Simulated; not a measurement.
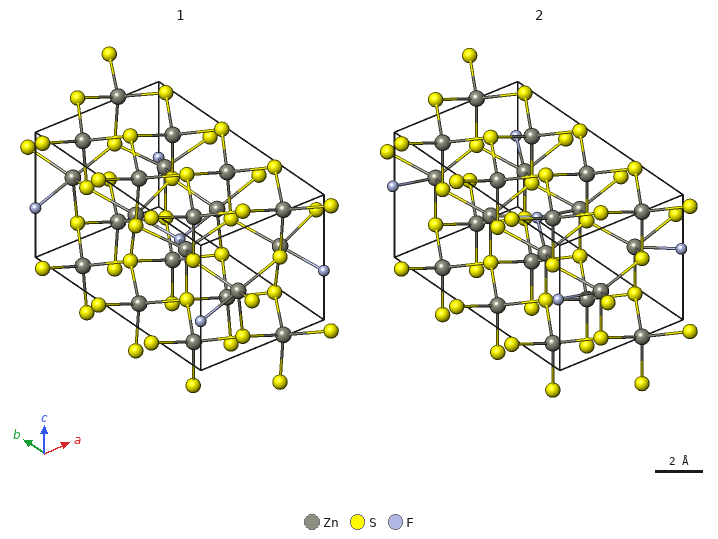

Two geometries of a defect cell of composition Zn$_{6}$S$_{6}$F (cell charge −1), drawn at one scale. One is the start of a relaxation, the other its converged end. The picture is a ball-and-stick view of the larger cell on standard axes (2 times the calculation's cell), seen from a free direction.

All numbers below come from DFT PBE, scalar-relativistic, plane waves, PAW. Settings: plane-wave cutoff 420 eV; k-point mesh 2 × 2 × 2; occupations gaussian; smearing width 0.02 eV; no spin polarisation; atoms relaxed in a fixed cell; force threshold 0.02 eV/Å; at most 60 steps.

Which of the two is the end point?

Answer. Structure 1 is the relaxed one. Case: F interstitial, charge -1, atoms relaxed. After 8 geometry steps the energy has fallen by 2.477 eV per cell of the calculation. Largest force component: 4 eV/Å at the start, 0.0044 eV/Å at the end. The F atom moves most: 1.15 Å along −c. Largest moves by element: F 1.15 Å, Zn 0.22 Å, S 0.21 Å. The cell doesn't change. Near-neighbour distances that change, for instance: F–S 2.138 → 2.861 Å, F–Zn 2.372 → 2.159 Å, F–Zn 2.235 → 2.159 Å, S–Zn 2.356 → 2.414 Å. Bond angles that change, for instance: S–Zn–F 147.9° → 180.0°, S–Zn–F 102.4° → 75.6°, S–Zn–F 55.4° → 78.1°.

Limits of the set-up: the periodic images lie only 6.3 Å apart, so the values are limited by the cell's size; the cell is charged, on a uniform background, and energies carry no finite-size correction.

Cost: a run of the PBE relaxation behind this (13 atoms in its input) took 25 s of wall time on 4 threads of Arm Neoverse V1, with a peak memory of 0.75 GiB. Command: `dft run input.yaml --threads 4 --pin off --max-ram 8192MiB --backend cpu --events-out ev --progress --plain --runs-dir out`. The host was shared, and the program was a development build.
